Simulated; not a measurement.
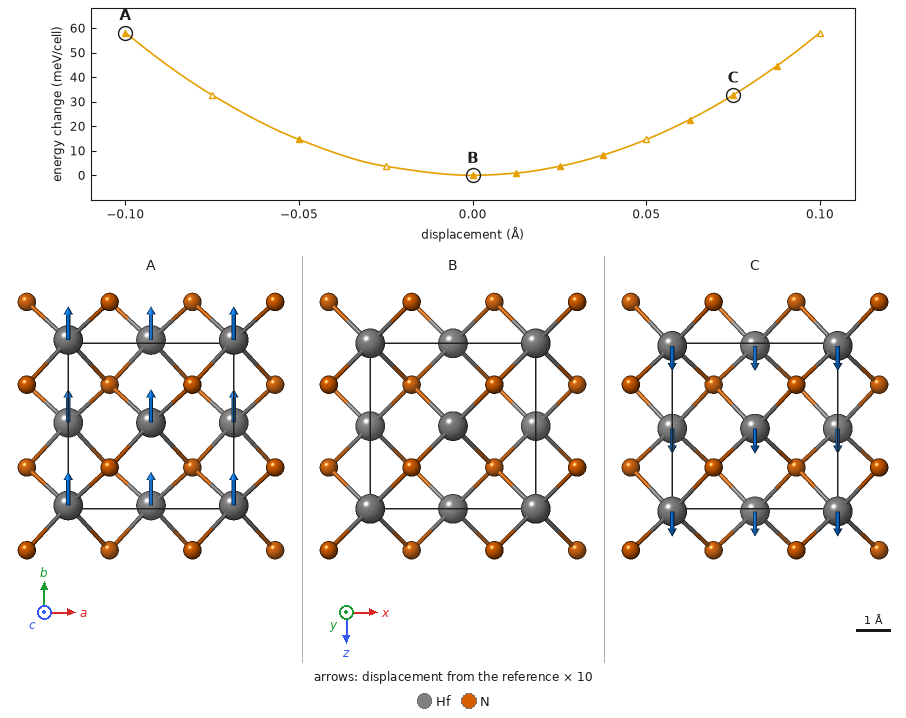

Energy scan for a crystal of HfN (F-43m), in which the whole Hf sublattice is shifted rigidly, along Cartesian [0 0 1], all else fixed. The lettered frames are marked on the plot. Hollow markers are points alike by symmetry, not computed again. A ball-and-stick model of the conventional cell (4 times the calculation's cell), seen along the c axis. Blue arrows: displacements from the reference. Lengths and directions refer to the drawn axes.

The calculation used DFT PBE, scalar-relativistic, plane waves, PAW. (plane-wave cutoff 420 eV; k-point mesh 16 × 16 × 16; occupations gaussian; smearing width 0.15 eV; no spin polarisation). Energies (free energies at the smearing named) are counted from the cell as listed in its source, which wasn't relaxed.

Describe the profile.

Answer. Of the computed points the lowest is at the displacement 0.00 Å, 0.0 meV/cell. A fit over the points gives a curvature at zero of about 12 eV/Å² per cell. The well is symmetric. At the highest point the shortest interatomic distance is 2.07 Å, against 2.13 Å in the reference. The distortion takes the space group from F-43m to Imm2.

Time and hardware: 9 of the runs behind this (PBE single point; inputs of 2 atoms) took 16 to 74 s of wall time each (median 45 s), on one thread of Intel Xeon at 2.7 GHz. Launch command: `dft run input.yaml --threads 1 --pin off --max-ram 2560MiB --backend cpu --events-out ev --progress --plain --runs-dir out`. The hosts were shared with other jobs. The program was a development build.
